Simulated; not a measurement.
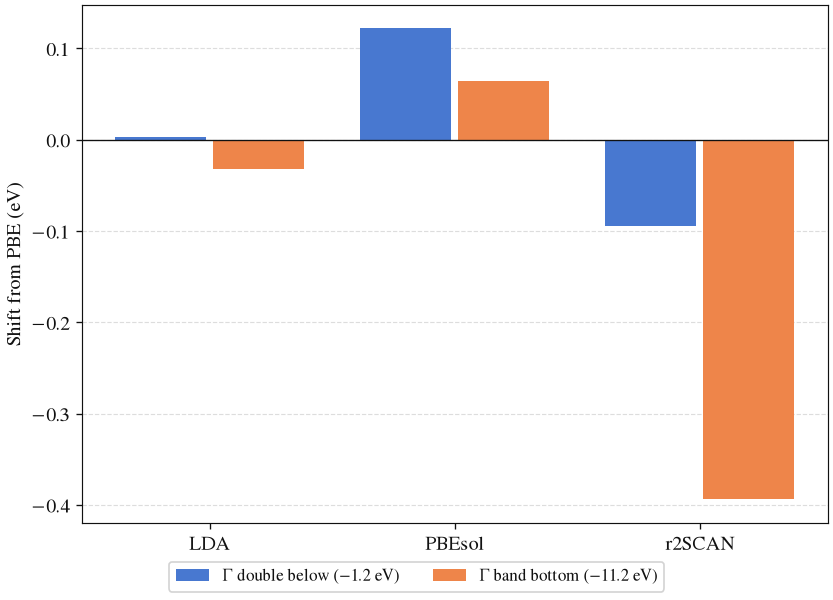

Levels near the Fermi level of fcc Ir, space group Fm-3m, 1 atom in the primitive cell (cubic a = 3.831 Å), a metal, by four methods on one cell, as shifts from PBE. Each level is counted from the Fermi level of its run and named by k point, degeneracy (spin aside) and side; the legend gives its PBE energy; the band bottom is the lowest valence level above the core-like shells. The cell is at 11 GPa in PBE.

Q: Which method departs most from PBE, and how?

A: r2SCAN: it moves Γ double below by −0.09 eV and Γ band bottom by −0.39 eV. At these levels the other methods stay within 0.12 eV of PBE.

Q: How does the occupied bandwidth compare?

A: The Fermi level lies 11.25 eV (LDA), 11.22 eV (PBE), 11.15 eV (PBEsol) and 11.61 eV (r2SCAN) above the band bottom.

```csv
method,Γ double below (eV),Γ band bottom (eV)
LDA,−1.24,−11.25
PBE,−1.24,−11.22
PBEsol,−1.12,−11.15
r2SCAN,−1.33,−11.61
```

Settings. LDA: all-electron LAPW, 12×12×12 k mesh, Fermi-Dirac smearing of 0.05 eV. PBE: all-electron LAPW, 12×12×12 k mesh, Gaussian smearing of 0.018 eV. PBEsol: all-electron LAPW, 9×9×9 k mesh, Fermi-Dirac smearing of 0.05 eV. r2SCAN: all-electron LAPW, 12×12×12 k mesh, Fermi-Dirac smearing of 0.05 eV. No run carries moments or holds spin-orbit coupling.

Spin-orbit coupling is left out, which matters for Ir. PBEsol: the k mesh is thin for a metal, so its Fermi level is uncertain. The meshes or smearings differ, which moves the Fermi levels.

Wall times: PBEsol band structure, 6.4 s; PBE single point, 8.7 s; LDA band structure, 11 s; r2SCAN single point, 17 s. They ran on one thread of Arm Neoverse N1 or Arm Neoverse V1. Launch command: `dft run input.yaml --threads 1 --pin off --max-ram 3072MiB --backend cpu --events-out ev --progress --plain --runs-dir out`. Each time covers all that its run computed. The hosts were shared with other jobs. The program was a development build.
